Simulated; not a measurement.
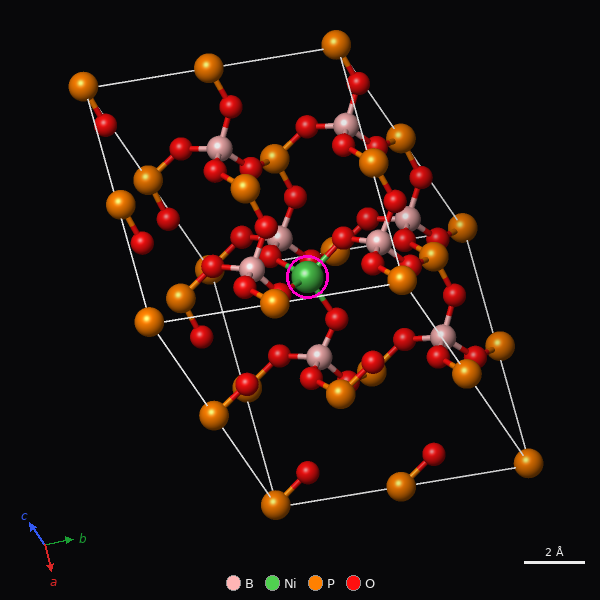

View from a general direction, drawn as a ball-and-stick model. Lines trace the edges of the supercell. The host is BPO4, in a cell of 48 sites, and the cell carries a charge of -1. A ring marks the defect's site.

**What kind of defect was put in?**

Nickel on a phosphorus site (a substitutional impurity). It is bonded to four O in a distorted tetrahedral arrangement at about 1.8 Å.

Calculation details: DFT PBE, scalar-relativistic, plane waves, PAW; an energy cutoff of 420 eV, k-points on a 2×2×2 grid, Gaussian smearing of 0.01 eV, collinear spins.

**Does the calculation give a net moment?**

Yes, a net moment of 2.0 μB per cell in this solution.

The atoms were relaxed in the host's cell with DFT PBE, scalar-relativistic, plane waves, PAW.

The PBE relaxation behind this (48 atoms in its input) took 70 s (wall time) on 4 threads of Arm Neoverse V1, with a peak memory of 2.2 GiB. The machine was shared with other jobs. The program was a development build.
